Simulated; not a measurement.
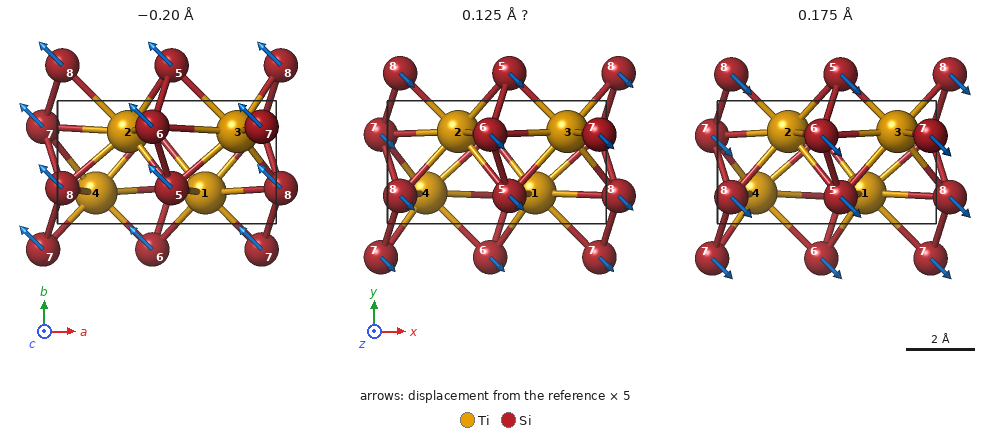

A scan of crystalline TiSi (Pnma): the whole Si sublattice is shifted rigidly, along Cartesian [1 -1 0], all else fixed. A ball-and-stick model of the cell of the calculation, seen along the c axis. Blue arrows: displacements from the reference.

Level of theory: DFT PBEsol, scalar-relativistic, plane waves, PAW. Settings: plane-wave cutoff 420 eV; k-point mesh 6 × 12 × 8; occupations gaussian; smearing width 0.15 eV; no spin polarisation. Energies (free energies at the smearing named) are counted from the relaxed crystal.

```tsv
displacement (Å)	ΔE (meV/cell)
−0.200	794
−0.100	195
0.000	0
0.025	12
0.050	49
0.075	109
0.125	?
0.150	442
0.175	605
```

Question: One row is withheld. What is its energy?

Answer: A straight line between the two neighbours gives 331 meV/cell. A cubic through the four nearest rows (0.050, 0.075, 0.150, 0.175) gives, with Lagrange weights, (−0.2000)(49) + (0.5000)(109) + (1.0000)(442) + (−0.3000)(605) = 305 meV/cell. The calculation gives 306 meV/cell, so the cubic is 1 meV/cell too low and the straight line 25 meV/cell too high, as the curve bends upwards here.

The whole profile:

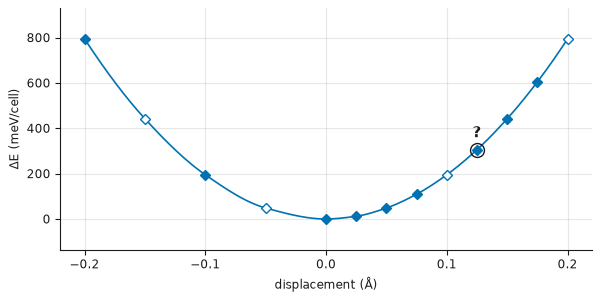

Run times: 9 of the runs behind this (PBEsol single point; inputs of 8 atoms) took 21 s to 1.8 min of wall time each (median 76 s), on 2 threads of Arm Neoverse N1 or Intel Xeon Platinum 8259CL (Skylake/Cascade Lake). The hosts were shared, so the times are rough. The program was a development build.
